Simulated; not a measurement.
Li₂PbO₃ (space group C2/c, No. 15): coordinates from a relaxation with the program, DFT PBE, scalar-relativistic, plane waves, PAW.

```cif
data_structure
_symmetry_space_group_name_H-M 'C2/c'
_symmetry_Int_Tables_number 15
_cell_length_a 5.5009
_cell_length_b 9.3860
_cell_length_c 5.5583
_cell_angle_alpha 90.000
_cell_angle_beta 111.135
_cell_angle_gamma 90.000
_cell_volume 267.68
loop_
_atom_site_label
_atom_site_type_symbol
_atom_site_symmetry_multiplicity
_atom_site_Wyckoff_symbol
_atom_site_fract_x
_atom_site_fract_y
_atom_site_fract_z
_atom_site_occupancy
Li1 Li 4 e 0.50000 0.24204 0.75000 1
Li2 Li 4 e 0.50000 0.91853 0.75000 1
Pb1 Pb 4 e 0.50000 0.41136 0.25000 1
O1 O 4 c 0.75000 0.75000 0.00000 1
O2 O 8 f 0.75742 0.07949 0.98671 1
```

Describe how the polyhedra about Pb are linked (bonds: O–Pb below 2.5 Å).

Pb: PbO6 octahedron, sharing corners with two neighbours and edges with two neighbours.

They form a three-dimensional framework of corner- and edge-sharing octahedra.

Centre to centre across a shared corner: 4.35 Å; across a shared edge: 3.24 Å.

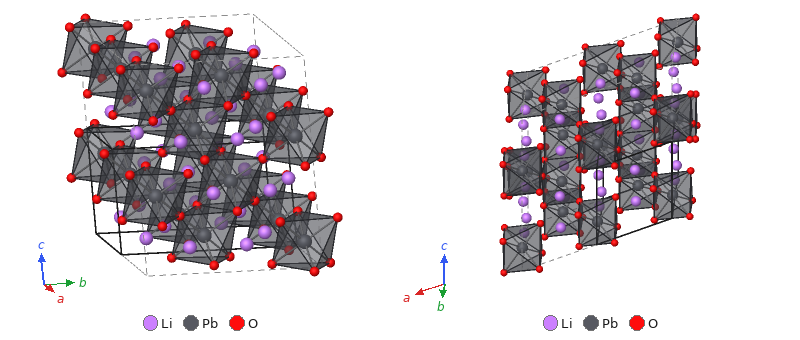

Polyhedra are drawn about Pb (bonds: O–Pb below 2.5 Å); other atoms are plain spheres. Two views of the same piece.

Run time: the PBE cell relaxation behind this (12 atoms in its input) took 3.2 min of wall time on one thread of Arm Neoverse V2, with a peak memory of 0.62 GiB. Launch command: `dft run input.yaml --threads 1 --pin off --max-ram 2560MiB --backend cpu --events-out ev --progress --plain --runs-dir out`. The host was shared, and the program was a development build.
